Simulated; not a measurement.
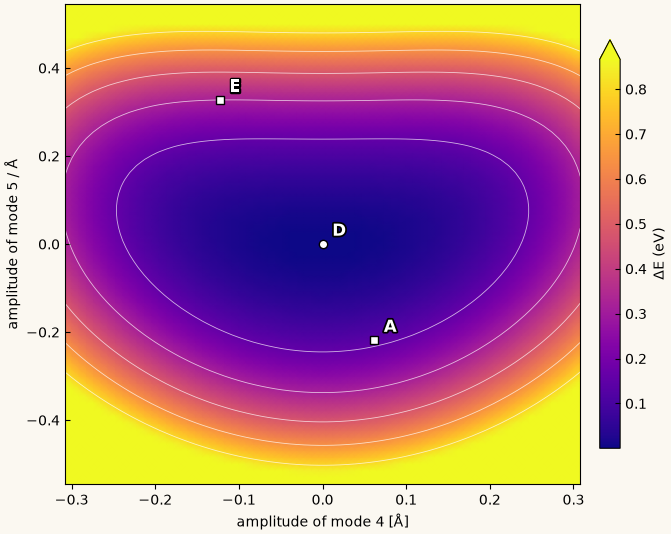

LiNbO₃ (C2/m, No. 12; 10 atoms in the cell). The energy is mapped over two normal modes frozen in (zone-centre modes of the 10-atom cell of this scan). Coordinates scanned: (1) amplitude of mode 4 (67 cm⁻¹), largest displacement; (2) amplitude of mode 5 (181 cm⁻¹), largest displacement. Nothing is relaxed (the cell and all other modes fixed). Grid: 11 × 11 points; 66 points were computed and 55 follow by symmetry. Points are written as (first, second). Energies: eV per cell, counted from the lowest grid point. All numbers below come from DFT PBEsol, scalar-relativistic, plane waves, PAW. Settings: cutoff 520 eV, k-mesh 6×6×6, gaussian smearing 0.05 eV, no spin polarisation.

In the figure: a smooth colour map with a few white contour lines, one colour for all values above the top of the scale, lettered points. Between grid points the surface is interpolated.

### Is E the lowest point of the computed grid?

No. E lies 0.32 eV above the lowest grid point, which is at (0.000 Å, 0.000 Å).

### What kind of point is each of A, D, E: minimum, saddle, maximum or slope?

A: on a slope; D: minimum; E: on a slope. (In these two coordinates alone; a stationary point may lie a little off the grid point.)

PAW datasets: the set soft_1.

Run time: the run behind this (10 atoms in its input) needed 8.8 min of wall time on 4 threads of AMD EPYC 7R43 (Zen 3). Launch command: `dft run input.yaml --threads 4 --pin off --max-ram 8192MiB --backend cpu --events-out ev --progress --plain --runs-dir out`. The host was shared with other jobs. The program was a development build.
